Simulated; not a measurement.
## Geometry relaxation, with input and output: Mo$_{15}$PS$_{32}$ (part 5 of 5)

The same run, continued: Mo$_{15}$PS$_{32}$ (defect cell, 48 atoms in the cell); DFT PBE, scalar-relativistic, plane waves, PAW, spin-polarised; cutoff 420 eV, 2×1×1 k-mesh, Gaussian smearing of 0.05 eV, collinear spins. The structure derives from an entry of the Crystallography Open Database.

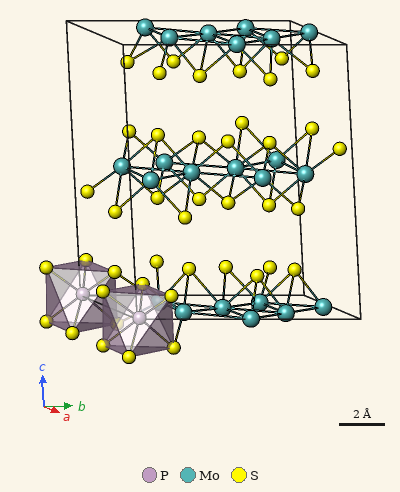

**Figure 1.** The geometry at step 11 of the log (polyhedral view of the cell of the calculation, seen slightly off an axis; polyhedra are completed across the faces of the cell).

Trajectory as extended XYZ, continued:
```
48
Lattice="6.3420 0.0000 0.0000 0.0000 10.9847 0.0000 -1.5855 -0.9154 12.2300" Properties=species:S:1:pos:R:3:forces:R:3 step=9 energy=-103991.62665
P    -0.0045    0.1029    0.0551   -0.0025   0.0734  -0.0040
Mo    3.1344   -0.4604    0.0185    0.2225   0.1073  -0.1058
Mo    1.7930    3.0881    0.0004    0.0545  -0.1222  -0.0977
Mo    1.8011    0.7836    6.1865    0.2398   0.0579   0.0534
Mo    4.5929    3.0259    0.0049   -0.1139   0.2049   0.1083
Mo    4.5046    1.0027    6.0410   -0.0741   0.2547  -0.1788
Mo    3.3791    5.4886   -0.0113   -0.3126   0.2327   0.1284
Mo    3.3809    3.4849    6.1730   -0.1909  -0.0143   0.2272
Mo   -0.1601    5.6840   -0.0093    0.1493  -0.1465  -0.0930
Mo   -0.2825    3.7577    6.0127    0.1247   0.1379   0.1374
Mo    4.5731    8.0888   -0.0298   -0.1896  -0.1996  -0.1704
Mo    5.0343    6.3086    6.2399   -0.2332  -0.1465  -0.1103
Mo    1.7729    8.0182   -0.0559    0.2576  -0.0782   0.2310
Mo    1.3733    6.5910    6.0807    0.1797  -0.0106  -0.1946
Mo    0.2520    9.0944    6.1942    0.2354  -0.3237   0.3040
Mo    2.9679    9.3319    6.0409   -0.4138  -0.3415  -0.0331
S     1.5678    0.8974    1.3329   -0.0360  -0.0562  -0.0551
S     4.7394    0.8511    1.3307    0.0703   0.0371  -0.0198
S     3.2034    3.7976    1.7424    0.0287  -0.0274   0.0170
S     3.1492    1.8233    7.8539   -0.0147   0.0102  -0.0311
S     0.0008    3.6385    1.5131   -0.0160  -0.0405   0.0779
S    -0.0083    1.8335    7.5019    0.0116  -0.0357  -0.1266
S     4.7720    6.4579    1.6941   -0.0045  -0.0204   0.0243
S     4.7301    4.5705    7.8303    0.0731  -0.0465  -0.0068
S     1.5628    6.3406    1.5482   -0.0174  -0.0125  -0.0971
S     1.5611    4.5629    7.4599    0.1331  -0.1147   0.0075
S     0.0116    9.1895    1.2632   -0.0197   0.1522  -0.0461
S     0.0125    7.3847    7.8809   -0.0261   0.0440  -0.0791
S     3.1519    8.9819    1.6955   -0.0666   0.0344   0.0788
S     3.1788    7.3478    7.5316    0.0998   0.0022  -0.0875
S     1.6003   10.0926    7.8630   -0.1012   0.0666   0.0629
S     4.7437   10.0926    7.5437    0.2059  -0.0502  -0.1209
S     0.0074   -0.0117    4.6899   -0.2020   0.0910   0.0839
S     3.1547   -0.0075    4.3599    0.1054   0.0285  -0.0472
S     1.5718    2.7387    4.6979   -0.0585  -0.0157   0.0595
S     1.5738    0.8001   10.8847   -0.0930  -0.0522   0.0129
S     4.7423    2.6964    4.3590    0.0420  -0.0042   0.0640
S     4.7764    0.9758   10.9213    0.0455  -0.1206   0.1036
S     3.1869    5.5067    4.7943   -0.0870   0.1401  -0.0009
S     3.2292    3.6523   10.5456    0.0766   0.0122  -0.1337
S     0.0232    5.4952    4.4249   -0.0436   0.0783  -0.0466
S     0.0251    3.7632   10.6432    0.0069   0.0233   0.0173
S     4.7695    8.2312    4.7557   -0.0673   0.1207   0.1076
S     4.7287    6.4533   10.6289   -0.0623  -0.0285   0.0149
S     1.5859    8.2409    4.4001    0.0343   0.0807   0.0061
S     1.6301    6.3207   10.4730   -0.0082   0.0349  -0.0509
S    -0.1030    9.1171   10.7563   -0.0860   0.0159  -0.0453
S     3.2406    9.1680   10.7776    0.1442  -0.0329   0.0547
48
Lattice="6.3420 0.0000 0.0000 0.0000 10.9847 0.0000 -1.5855 -0.9154 12.2300" Properties=species:S:1:pos:R:3:forces:R:3 step=10 energy=-103991.70156
P     0.0195    0.1045    0.0443    0.0211  -0.0067  -0.0121
Mo    3.1775   -0.4628   -0.0055   -0.0523   0.0530  -0.0490
Mo    1.7977    3.0790   -0.0149    0.0100   0.0048   0.0254
Mo    1.8130    0.7919    6.2113   -0.1557  -0.1087  -0.0375
Mo    4.5863    3.0440   -0.0061    0.1118  -0.0645   0.0152
Mo    4.4830    1.0429    6.0412    0.1322  -0.1959  -0.0640
Mo    3.3710    5.5046   -0.0163   -0.1778  -0.0556   0.0295
Mo    3.3664    3.4952    6.2067    0.1238   0.1879  -0.0033
Mo   -0.1672    5.6649   -0.0273    0.1460   0.0302   0.0033
Mo   -0.2803    3.7772    6.0343    0.0871   0.1753  -0.0916
Mo    4.5757    8.0703   -0.0498    0.0363   0.0990   0.0288
Mo    5.0112    6.3011    6.2361    0.0129  -0.1408   0.0357
Mo    1.7915    8.0114   -0.0504    0.0076   0.0016  -0.0157
Mo    1.3715    6.5909    6.0673   -0.2085  -0.2777  -0.0048
Mo    0.2670    9.0577    6.2282   -0.3210   0.0855   0.0945
Mo    2.9214    9.3086    6.0487    0.2281   0.0087  -0.0112
S     1.5980    0.8832    1.3144   -0.0638  -0.0363  -0.0117
S     4.7689    0.8624    1.3149   -0.0440   0.0030  -0.0293
S     3.1985    3.7997    1.7333   -0.0120  -0.0227  -0.0014
S     3.1422    1.8350    7.8790    0.0274  -0.0593  -0.0318
S     0.0023    3.6230    1.5067   -0.0399   0.0277   0.0033
S    -0.0137    1.8403    7.4897    0.0228  -0.0668   0.0462
S     4.7735    6.4480    1.6859    0.0057   0.0568  -0.0047
S     4.7369    4.5756    7.8482   -0.0104  -0.0007   0.0019
S     1.5530    6.3286    1.5342    0.0526  -0.0014   0.0095
S     1.5703    4.5658    7.4746   -0.0299  -0.0056   0.0353
S     0.0171    9.1927    1.2470    0.0356   0.0154  -0.0028
S    -0.0005    7.3591    7.8821    0.0468   0.0525  -0.0006
S     3.1685    8.9879    1.6857   -0.0230   0.0043   0.0255
S     3.1774    7.3379    7.5242    0.0440   0.0718  -0.0136
S     1.5808   10.1019    7.8890    0.0528  -0.0382   0.0110
S     4.7555   10.0893    7.5003    0.0710  -0.0361   0.0816
S    -0.0254   -0.0094    4.7527   -0.0205   0.1070  -0.0522
S     3.1552   -0.0104    4.3759   -0.0469   0.1023  -0.0195
S     1.5600    2.7426    4.7305   -0.0553   0.0067   0.0260
S     1.5738    0.7932   10.8780    0.0659  -0.0119  -0.0232
S     4.7391    2.7291    4.3802   -0.0219  -0.0363  -0.0148
S     4.7828    0.9725   10.9180   -0.0487  -0.0537   0.0268
S     3.1669    5.5172    4.7988    0.0082  -0.0011  -0.0556
S     3.2230    3.6615   10.5217   -0.0129  -0.0771   0.0259
S     0.0035    5.5060    4.4223    0.0064   0.0014  -0.0568
S     0.0264    3.7609   10.6359   -0.0460   0.0070  -0.0128
S     4.7512    8.2491    4.7936   -0.0243   0.0491  -0.0841
S     4.7372    6.4424   10.6228    0.0185   0.0054   0.0260
S     1.5710    8.2414    4.3905    0.0245   0.1130   0.0316
S     1.6259    6.3223   10.4535   -0.0091  -0.0057   0.0602
S    -0.0777    9.1118   10.7444   -0.0016   0.0190   0.0599
S     3.2850    9.1516   10.7633    0.0261   0.0143   0.0022
48
Lattice="6.3420 0.0000 0.0000 0.0000 10.9847 0.0000 -1.5855 -0.9154 12.2300" Properties=species:S:1:pos:R:3:forces:R:3 step=11 energy=-103991.72199
P     0.0171    0.1026    0.0677    0.0278   0.0038  -0.0202
Mo    3.1757   -0.4533    0.0155   -0.0065  -0.0085  -0.0025
Mo    1.8001    3.0752    0.0104    0.0064  -0.0046   0.0129
Mo    1.8090    0.7852    6.1854   -0.0530  -0.0060   0.0230
Mo    4.5939    3.0397    0.0225    0.0090   0.0054   0.0080
Mo    4.4887    1.0329    6.0146    0.0252   0.0252  -0.0305
Mo    3.3677    5.5015    0.0106   -0.0096  -0.0360  -0.0191
Mo    3.3772    3.5040    6.1828    0.1057   0.0127   0.0222
Mo   -0.1571    5.6633   -0.0002    0.0029   0.0654  -0.0039
Mo   -0.2683    3.7857    6.0086   -0.0018   0.0508  -0.0565
Mo    4.5779    8.0794   -0.0221    0.0054  -0.0050   0.0310
Mo    4.9977    6.2923    6.2039    0.0242  -0.0162   0.0483
Mo    1.7968    8.0163   -0.0218   -0.0297   0.0105  -0.0280
Mo    1.3532    6.5749    6.0381   -0.1286  -0.0774  -0.0516
Mo    0.2520    9.0602    6.2079   -0.0906  -0.0686   0.0225
Mo    2.9233    9.3094    6.0233    0.0610  -0.0556  -0.0115
S     1.5906    0.8819    1.3395   -0.0105   0.0067  -0.0249
S     4.7657    0.8638    1.3378   -0.0110  -0.0030  -0.0081
S     3.2014    3.7940    1.7584   -0.0221   0.0082  -0.0270
S     3.1492    1.8286    7.8476    0.0175  -0.0163   0.0126
S     0.0049    3.6251    1.5361    0.0142   0.0168  -0.0416
S    -0.0092    1.8346    7.4661   -0.0010  -0.0111   0.0292
S     4.7773    6.4555    1.7071   -0.0090   0.0145  -0.0281
S     4.7443    4.5754    7.8273   -0.0373   0.0067   0.0088
S     1.5627    6.3322    1.5619    0.0215  -0.0141  -0.0033
S     1.5759    4.5634    7.4582   -0.0437   0.0377  -0.0021
S     0.0218    9.1978    1.2741   -0.0024  -0.0039  -0.0076
S    -0.0102    7.3546    7.8528    0.0264   0.0106   0.0304
S     3.1683    9.0001    1.7119    0.0178  -0.0065  -0.0341
S     3.1699    7.3370    7.4896    0.0369   0.0248   0.0194
S     1.5813   10.0953    7.8655    0.0352  -0.0133   0.0029
S     4.7553   10.0863    7.4889   -0.0029  -0.0011   0.0074
S    -0.0269   -0.0041    4.7216    0.0106   0.0228   0.0054
S     3.1503   -0.0034    4.3486   -0.0160   0.0424   0.0387
S     1.5623    2.7445    4.7127   -0.0270   0.0022   0.0196
S     1.5831    0.7955   10.8974   -0.0084   0.0013  -0.0315
S     4.7464    2.7275    4.3597   -0.0251  -0.0260   0.0140
S     4.7817    0.9664   10.9443    0.0071  -0.0136  -0.0042
S     3.1554    5.5142    4.7610    0.0312  -0.0174   0.0412
S     3.2268    3.6535   10.5502   -0.0013  -0.0029  -0.0015
S    -0.0078    5.5039    4.3832    0.0475   0.0005   0.0611
S     0.0251    3.7573   10.6593   -0.0029   0.0002   0.0013
S     4.7433    8.2519    4.7588    0.0013   0.0241  -0.0024
S     4.7424    6.4453   10.6548    0.0036  -0.0155  -0.0323
S     1.5613    8.2491    4.3741   -0.0021   0.0480   0.0349
S     1.6283    6.3247   10.4848    0.0026  -0.0117  -0.0121
S    -0.0806    9.1156   10.7720   -0.0028  -0.0011  -0.0028
S     3.2867    9.1569   10.7868    0.0046  -0.0057  -0.0077
48
Lattice="6.3420 0.0000 0.0000 0.0000 10.9847 0.0000 -1.5855 -0.9154 12.2300" Properties=species:S:1:pos:R:3:forces:R:3 step=12 energy=-103991.72648
P     0.0174    0.0985    0.0393    0.0141   0.0081  -0.0045
Mo    3.1744   -0.4547   -0.0122    0.0244  -0.0262   0.0253
Mo    1.8026    3.0700   -0.0156    0.0275  -0.0125  -0.0082
Mo    1.8050    0.7847    6.2134    0.0195   0.0150   0.0251
Mo    4.5979    3.0337   -0.0022   -0.0394   0.0365   0.0146
Mo    4.4917    1.0333    6.0392   -0.0318   0.0947   0.0157
Mo    3.3668    5.4949   -0.0145    0.0459   0.0028   0.0029
Mo    3.3824    3.5094    6.2104    0.0177  -0.0456   0.0140
Mo   -0.1507    5.6645   -0.0247   -0.0458   0.0145   0.0079
Mo   -0.2671    3.7932    6.0312   -0.0210  -0.0235   0.0064
Mo    4.5791    8.0787   -0.0457   -0.0325  -0.0318   0.0090
Mo    4.9943    6.2944    6.2303    0.0004   0.0309   0.0095
Mo    1.7973    8.0149   -0.0489    0.0020  -0.0011   0.0115
Mo    1.3432    6.5716    6.0615   -0.0180   0.0240  -0.0204
Mo    0.2422    9.0625    6.2353    0.0656  -0.0950  -0.0131
Mo    2.9264    9.3119    6.0489   -0.0729  -0.0492   0.0027
S     1.5881    0.8793    1.3111    0.0114   0.0072   0.0022
S     4.7646    0.8596    1.3095    0.0090  -0.0062   0.0237
S     3.2033    3.7878    1.7326   -0.0075   0.0134   0.0026
S     3.1526    1.8271    7.8714    0.0027   0.0010  -0.0126
S     0.0082    3.6255    1.5084    0.0109   0.0017   0.0069
S    -0.0088    1.8368    7.4952   -0.0066   0.0104  -0.0181
S     4.7793    6.4550    1.6798   -0.0030  -0.0093   0.0113
S     4.7432    4.5798    7.8539   -0.0164   0.0024  -0.0345
S     1.5689    6.3308    1.5377   -0.0172  -0.0007   0.0128
S     1.5729    4.5683    7.4849   -0.0037   0.0109  -0.0275
S     0.0237    9.1963    1.2480   -0.0117  -0.0038   0.0069
S    -0.0119    7.3576    7.8800    0.0161  -0.0029  -0.0320
S     3.1678    8.9993    1.6865    0.0092  -0.0008  -0.0139
S     3.1683    7.3412    7.5139    0.0142  -0.0017  -0.0162
S     1.5831   10.0918    7.8915    0.0120   0.0126  -0.0391
S     4.7531   10.0893    7.5214   -0.0029   0.0100  -0.0560
S    -0.0263    0.0014    4.7445    0.0087  -0.0094   0.0148
S     3.1460    0.0049    4.3758   -0.0026  -0.0036  -0.0029
S     1.5602    2.7486    4.7439    0.0069   0.0031  -0.0054
S     1.5871    0.7932   10.8669   -0.0284   0.0157   0.0136
S     4.7445    2.7291    4.3842   -0.0145   0.0101  -0.0014
S     4.7831    0.9606   10.9171    0.0222   0.0059   0.0050
S     3.1540    5.5151    4.7888    0.0069  -0.0094   0.0018
S     3.2300    3.6484   10.5294   -0.0003   0.0210   0.0067
S    -0.0100    5.5079    4.4052    0.0255   0.0015   0.0092
S     0.0254    3.7527   10.6335    0.0198   0.0047   0.0276
S     4.7404    8.2562    4.7791    0.0145  -0.0035   0.0087
S     4.7441    6.4434   10.6283   -0.0134  -0.0116   0.0077
S     1.5576    8.2576    4.4038   -0.0100   0.0090  -0.0157
S     1.6310    6.3200   10.4619    0.0086  -0.0035   0.0037
S    -0.0812    9.1133   10.7455   -0.0103  -0.0022  -0.0015
S     3.2866    9.1544   10.7598   -0.0058  -0.0136   0.0131
48
Lattice="6.3420 0.0000 0.0000 0.0000 10.9847 0.0000 -1.5855 -0.9154 12.2300" Properties=species:S:1:pos:R:3:forces:R:3 step=13 energy=-103991.73058
P     0.0181    0.1011    0.0497    0.0069   0.0038  -0.0089
Mo    3.1749   -0.4539   -0.0020    0.0044  -0.0014   0.0092
Mo    1.8025    3.0729   -0.0055    0.0145  -0.0071  -0.0096
Mo    1.8067    0.7837    6.2059   -0.0053  -0.0145  -0.0051
Mo    4.5957    3.0383    0.0076   -0.0055  -0.0011   0.0022
Mo    4.4906    1.0363    6.0297    0.0030   0.0089   0.0104
Mo    3.3676    5.4986   -0.0044   -0.0035  -0.0078   0.0016
Mo    3.3822    3.5063    6.2025    0.0064   0.0038  -0.0024
Mo   -0.1557    5.6678   -0.0150    0.0002   0.0005  -0.0012
Mo   -0.2681    3.7903    6.0220   -0.0003  -0.0015   0.0063
Mo    4.5769    8.0790   -0.0361    0.0004   0.0003  -0.0051
Mo    4.9976    6.2930    6.2214    0.0044   0.0061  -0.0006
Mo    1.7954    8.0160   -0.0393   -0.0011   0.0050   0.0021
Mo    1.3464    6.5700    6.0497   -0.0155  -0.0187  -0.0003
Mo    0.2460    9.0544    6.2245   -0.0036  -0.0134  -0.0096
Mo    2.9244    9.3065    6.0366   -0.0127  -0.0029   0.0061
S     1.5894    0.8817    1.3210    0.0021  -0.0014   0.0021
S     4.7654    0.8619    1.3204   -0.0021   0.0001   0.0031
S     3.2013    3.7925    1.7425   -0.0013   0.0056   0.0024
S     3.1526    1.8264    7.8645    0.0051  -0.0065  -0.0026
S     0.0074    3.6283    1.5175   -0.0003  -0.0012   0.0042
S    -0.0089    1.8359    7.4853   -0.0069   0.0015  -0.0017
S     4.7769    6.4569    1.6915   -0.0043   0.0001   0.0008
S     4.7424    4.5782    7.8443   -0.0046   0.0014  -0.0034
S     1.5653    6.3326    1.5473   -0.0027  -0.0008  -0.0034
S     1.5726    4.5669    7.4726    0.0027   0.0063   0.0098
S     0.0217    9.1978    1.2577   -0.0023  -0.0025   0.0038
S    -0.0073    7.3533    7.8707    0.0092   0.0033  -0.0070
S     3.1674    9.0002    1.6949    0.0012  -0.0025  -0.0022
S     3.1717    7.3385    7.5026    0.0041   0.0071  -0.0036
S     1.5846   10.0891    7.8793    0.0120  -0.0028   0.0074
S     4.7550   10.0868    7.5025    0.0031  -0.0041   0.0007
S    -0.0263   -0.0015    4.7397    0.0032   0.0085  -0.0008
S     3.1466    0.0030    4.3676   -0.0083   0.0093  -0.0043
S     1.5605    2.7464    4.7354    0.0002   0.0023   0.0030
S     1.5847    0.7957   10.8781   -0.0031   0.0051  -0.0026
S     4.7434    2.7289    4.3744   -0.0072   0.0025   0.0014
S     4.7835    0.9641   10.9280    0.0007   0.0037  -0.0013
S     3.1577    5.5124    4.7806   -0.0039  -0.0039  -0.0070
S     3.2285    3.6524   10.5372    0.0003   0.0063   0.0080
S    -0.0063    5.5050    4.3971    0.0083  -0.0011  -0.0043
S     0.0249    3.7567   10.6461    0.0017   0.0070   0.0008
S     4.7423    8.2532    4.7698    0.0117  -0.0035   0.0011
S     4.7416    6.4448   10.6367   -0.0056  -0.0063   0.0048
S     1.5582    8.2538    4.3902   -0.0018   0.0100  -0.0018
S     1.6291    6.3221   10.4707    0.0042  -0.0034  -0.0015
S    -0.0814    9.1146   10.7550   -0.0045   0.0043   0.0003
S     3.2867    9.1552   10.7707   -0.0039  -0.0045  -0.0014
```

This output came from the following input.

Input file:
```yaml
crystal:
  lattice:
    - [6.342, 0.0, 1.0e-06]
    - [0.0, 10.984667, 0.0]
    - [-1.5855, -0.915389, 12.229993]
  atoms:
    - { symbol: P, position: [-4.71194e-05, 0.002246791, 0.0026666753], spin: 0.5 }
    - { symbol: Mo, position: [0.4978550458, -0.0022185987, -0.0008445134] }
    - { symbol: Mo, position: [0.2490018974, 0.2493698884, 0.0046785367] }
    - { symbol: Mo, position: [0.375, 0.125, 0.5] }
    - { symbol: Mo, position: [0.7549217383, 0.2512335, -0.0008288585] }
    - { symbol: Mo, position: [0.875, 0.125, 0.5] }
    - { symbol: Mo, position: [0.5, 0.5, 0.0] }
    - { symbol: Mo, position: [0.625, 0.375, 0.5] }
    - { symbol: Mo, position: [0.0, 0.5, 0.0] }
    - { symbol: Mo, position: [0.125, 0.375, 0.5] }
    - { symbol: Mo, position: [0.7532611015, 0.7521519806, 0.0037354716] }
    - { symbol: Mo, position: [0.875, 0.625, 0.5] }
    - { symbol: Mo, position: [0.2458670952, 0.7539941805, -0.0011976907] }
    - { symbol: Mo, position: [0.375, 0.625, 0.5] }
    - { symbol: Mo, position: [0.125, 0.875, 0.5] }
    - { symbol: Mo, position: [0.625, 0.875, 0.5] }
    - { symbol: S, position: [0.2764543397, 0.0967042795, 0.1238058979], spin: 0.5 }
    - { symbol: S, position: [0.7958528493, 0.0934123992, 0.1252330918], spin: 0.5 }
    - { symbol: S, position: [0.53125, 0.34375, 0.125] }
    - { symbol: S, position: [0.65625, 0.21875, 0.625] }
    - { symbol: S, position: [0.03125, 0.34375, 0.125] }
    - { symbol: S, position: [0.15625, 0.21875, 0.625] }
    - { symbol: S, position: [0.78125, 0.59375, 0.125] }
    - { symbol: S, position: [0.90625, 0.46875, 0.625] }
    - { symbol: S, position: [0.28125, 0.59375, 0.125] }
    - { symbol: S, position: [0.40625, 0.46875, 0.625] }
    - { symbol: S, position: [0.037342913, 0.8409776372, 0.125365859], spin: 0.5 }
    - { symbol: S, position: [0.15625, 0.71875, 0.625] }
    - { symbol: S, position: [0.53125, 0.84375, 0.125] }
    - { symbol: S, position: [0.65625, 0.71875, 0.625] }
    - { symbol: S, position: [0.40625, 0.96875, 0.625] }
    - { symbol: S, position: [0.90625, 0.96875, 0.625] }
    - { symbol: S, position: [0.09375, 0.03125, 0.375] }
    - { symbol: S, position: [0.59375, 0.03125, 0.375] }
    - { symbol: S, position: [0.34375, 0.28125, 0.375] }
    - { symbol: S, position: [0.46875, 0.15625, 0.875] }
    - { symbol: S, position: [0.84375, 0.28125, 0.375] }
    - { symbol: S, position: [0.9690383046, 0.1541380706, 0.8740023616], spin: 0.5 }
    - { symbol: S, position: [0.59375, 0.53125, 0.375] }
    - { symbol: S, position: [0.71875, 0.40625, 0.875] }
    - { symbol: S, position: [0.09375, 0.53125, 0.375] }
    - { symbol: S, position: [0.21875, 0.40625, 0.875] }
    - { symbol: S, position: [0.84375, 0.78125, 0.375] }
    - { symbol: S, position: [0.96875, 0.65625, 0.875] }
    - { symbol: S, position: [0.34375, 0.78125, 0.375] }
    - { symbol: S, position: [0.46875, 0.65625, 0.875] }
    - { symbol: S, position: [0.2148792386, 0.9080056048, 0.8745066363], spin: 0.5 }
    - { symbol: S, position: [0.7183701384, 0.9051851798, 0.8720819375], spin: 0.5 }
magnetization:
  spin_polarized: true
basis:
  ecutwfc: 420
  fft_grid_basis: typed
kpoints:
  mp_grid: { grid: [2, 1, 1] }
hamiltonian:
  xc: pbe
  pseudopotentials: { kind: paw }
scf:
  occupations: { method: gaussian, width: 0.05 }
output:
  forces: true
  stress: false
  eigenvalues: false
  bader: false
  write_density: false
  volumetric_format: npy
  populations: true
relax:
  adjacent_minimum: "off"
  max_steps: 30
  f_tol: 0.05
```

Launch command:
```bash
dft run input.yaml --threads 4 --pin off --max-ram 10240MiB --backend cpu --events-out ev --progress --plain --runs-dir out
```

Key numbers:

```csv
quantity,value
outcome,converged
electrons treated,407
free energy,−103991.7306 eV
Fermi energy,10.560 eV
net moment of the cell,0.00 μB
integrated absolute moment,0.00 μB
final volume,852.00 Å³
largest force (length of the vector) at the end,0.024 eV/Å
hardware,"4 threads of Arm Neoverse V2, 24 GiB of memory available, shared host"
wall time,7.6 min (CPU time 30 min)
peak memory,3.6 GiB
```

Notes:

The program warns: some starting moments were not kept. The k-point mesh is coarse for a cell of this size, so the results may not be converged.
